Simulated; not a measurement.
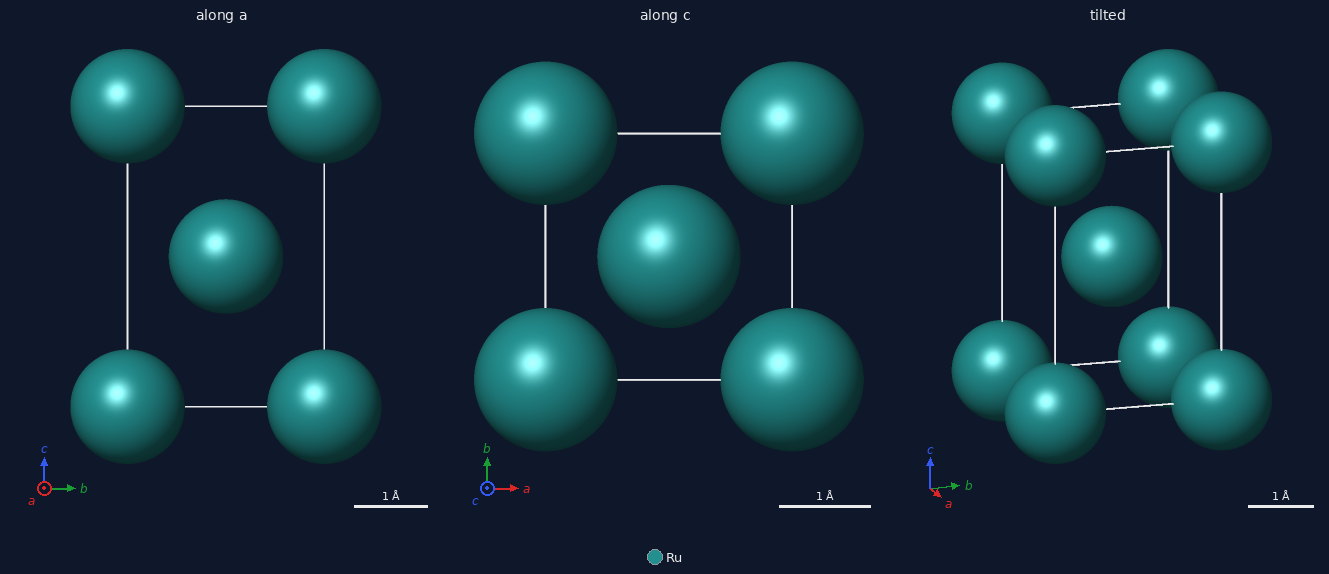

View along the a axis, along the c axis and slightly off an axis, drawn as a spheres-only model. The wireframe shows the conventional unit cell. Cell: a = 2.708 Å, b = 2.708 Å, c = 4.136 Å, α = 90.00°, β = 90.00°, γ = 90.00°.

Characterise what is shown.

The element is ruthenium. Space group I4/mmm (No. 139), lattice body-centred tetragonal. The cell holds two atoms. The coordination shell of Ru holds twelve Ru in a cuboctahedral arrangement at about 2.7 to 2.8 Å.

The model was built from a structure as deposited in the Crystallography Open Database. The cell was then strained or its atoms displaced on purpose. It was set up as input for a calculation with the program.

Timing: the PBEsol single point behind this was stopped at its time limit after 9.1 s of wall time on one thread (processor not recorded). The program was a development build.
